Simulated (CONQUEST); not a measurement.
## Band-structure run, with input and output: AlP

- system: AlP (F-43m, 4 atoms in the cell)
- method: Kohn-Sham DFT of a periodic cell, AM05, PseudoDojo NC PBEsol, no spin polarisation (CONQUEST 1.3)

The structure derives from an entry of the Crystallography Open Database.

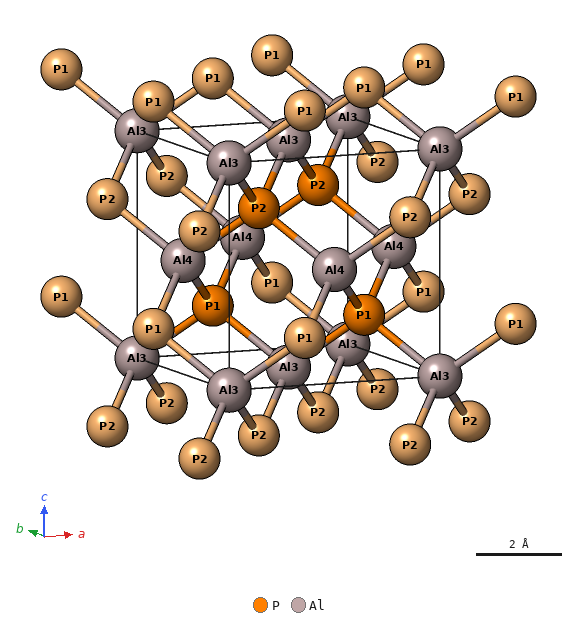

**Figure 1.** The structure (ball-and-stick view of the cell 2 times as large as that of the calculation, set on its symmetry axes, seen slightly off an axis; neighbours outside the cell are drawn fainter; atoms are numbered from 1 in the order of the input).

### The input
```
IO.Title AlP
IO.Coordinates coords.dat
IO.FractionalAtomicCoords F
IO.Iprint 2
IO.Iprint_init 1
General.NumberOfSpecies 2
General.PseudopotentialType hamann
General.FunctionalType -120135
General.DifferentFunctional T
AtomMove.TypeOfRun static
AtomMove.FullStress T
Grid.GridCutoff 120
DM.SolutionMethod diagon
Diag.MPMesh F
Diag.kT 0.00367493
minE.SCTolerance 1e-6
SC.MaxIters 100
minE.SelfConsistent F
General.LoadRho T
Diag.KspaceLines T
Diag.NumKptLines 9
Diag.NumKpts 10
IO.writeDOS T
%block ChemicalSpeciesLabel
1 30.970 P
2 26.980 Al
%endblock
%block Diag.KpointLines
0.000000 0.000000 0.000000
0.000000 0.500000 0.000000
0.000000 0.500000 0.000000
0.500000 0.500000 0.000000
0.500000 0.500000 0.000000
0.000000 0.000000 0.000000
0.000000 0.000000 0.000000
0.000000 0.000000 0.500000
0.000000 0.000000 0.500000
0.000000 0.500000 0.500000
0.000000 0.500000 0.500000
0.500000 0.500000 0.500000
0.500000 0.500000 0.500000
0.000000 0.000000 0.500000
0.000000 0.500000 0.000000
0.000000 0.500000 0.500000
0.500000 0.500000 0.000000
0.500000 0.500000 0.500000
%endblock
```

Run on 1 thread of Intel Xeon (Granite Rapids), 12 GiB of memory available, shared host.

Run as:
```bash
Conquest (self-consistent run, then this one in the same folder)
```

### The program's output
```
Simulation cell dimensions:     7.2838 a0 x     7.2838 a0 x    10.3009 a0

      Atomic coordinates (a0)
         Atom         X         Y         Z  Species
            1    0.0000    3.6419    2.5752        1
            2    3.6419    0.0000    7.7257        1
            3    0.0000    0.0000    0.0000        2
            4    3.6419    3.6419    5.1504        2
    Using
        This calculation includes non-local pseudopotentials,
         with a maximum core radius of      8.23709393

    Job title: AlP
    Job to be run: static calculation

    Ground state search:
      Support functions represented with PAO basis
      1:1 PAO to SF mapping
      Non-spin-polarised electrons
      Solving for the K matrix using diagonalisation
      Using Fermi-Dirac smearing

    Integration grid size:     36 x   36 x   60

    Integration grid spacing:  0.202 a0 x 0.202 a0 x 0.172 a0

    Number of species:  2
    --------------------------------------------------------
    |   #  mass (au)  Charge (e)  SF Rad (a0)  NSF  Label  |
    --------------------------------------------------------
    |   1     30.970       5.000        7.082    9  P      |
    |   2     26.980       3.000        8.498    9  Al     |
    --------------------------------------------------------

    LibXC version:  6. 2. 2
    Using the GGA functional Armiento & Mattsson 05
    Using the GGA functional Armiento & Mattsson 05

           radial cut-off to be used is taken to be max PAO cut-off radius for this species:    6.725484

           greatest ang. mom. for making density from PAOs:  2

           radial cut-off to be used is taken to be max PAO cut-off radius for this species:    8.237094

           greatest ang. mom. for making density from PAOs:  2
    Minimum blocs/proc is     1215. Maximum blocs/proc is     1215
    set_atom_dens: In set_atomic_density, electrons :      16.000000000000
 matrix_size & matrix_size_padH =           36          36

    Screened ion int: energy:     -12.318857337469 Ha

          Harris-Foulkes Energy            :       -18.448134348704546 Ha
          GroundState Energy (E-(1/2)TS)   :       -18.448138419913558 Ha
          Free Energy (E-TS)               :       -18.448142491122571 Ha
          DFT Total Energy                 :       -18.386380438975380 Ha
          Total number of electrons        :        16.000030447806157
      | Number of electrons      =        16.000030
      |* band energy as 2Tr[K.H] =        -6.301406630967281 Ha
      |  screened ion-ion energy =       -12.318857337468538 Ha
      |  Ha correction           =        -0.219596953839497 Ha
      |  XC correction           =         0.391726573570769 Ha
      | GS Energy as E-(1/2)TS   =       -18.448138419913558 Ha
      | Free Energy as E-TS      =       -18.448142491122571 Ha
      |* Harris-Foulkes energy   =       -18.448134348704546 Ha
      |* DFT total energy        =       -18.386380438975380 Ha
      |  estimated accuracy      =        -0.061753909729166 Ha
    get_E_and_F: Change in energy during last step of electronic optimisation:  0.00000E+00

    BIBLIOGRAPHY: Please consider citing the following references in the conquest.bib file

    CONQUEST:         Bowler2002pt, Miyazaki2004, Nakata2020
    Basis:            Bowler2019
    DM:               Bowler:2006xr
    Pseudopotentials: Hamann2013, Bowler2019
    XC references from LibXC:
      R. Armiento and A. E. Mattsson.,  Phys. Rev. B 72, 085108 (2005)
      R. Armiento and A. E. Mattsson.,  Phys. Rev. B 72, 085108 (2005)

    Warnings written to file Conquest_warnings; please check
```

### File coords.dat
```
    7.2838341950     0.0000000000     0.0000000000
    0.0000000000     7.2838341950     0.0000000000
    0.0000000000     0.0000000000    10.3008971053
4
  0.0000000000   3.6419170975   2.5752242763 1 T T T
  3.6419170975   0.0000000000   7.7256728290 1 T T T
  0.0000000000   0.0000000000   0.0000000000 2 T T T
  3.6419170975   3.6419170975   5.1504485527 2 T T T
```

### Results in brief

```tsv
quantity	value
outcome	converged
space group (tolerance 0.01 Å)	F-43m (216)
electrons treated	16
Fermi energy of the self-consistent step	−5.523 eV
gap on the band path	1.54 eV
wall time	3.3 s
peak memory	0.26 GiB
```

### Notes

Further notes kept with the run: read_and_write: Functional in input file differs to pseudopotential but proceeding: -120135 -116133. Points of doubt noted for this run: potential of other functional; small atomic basis.
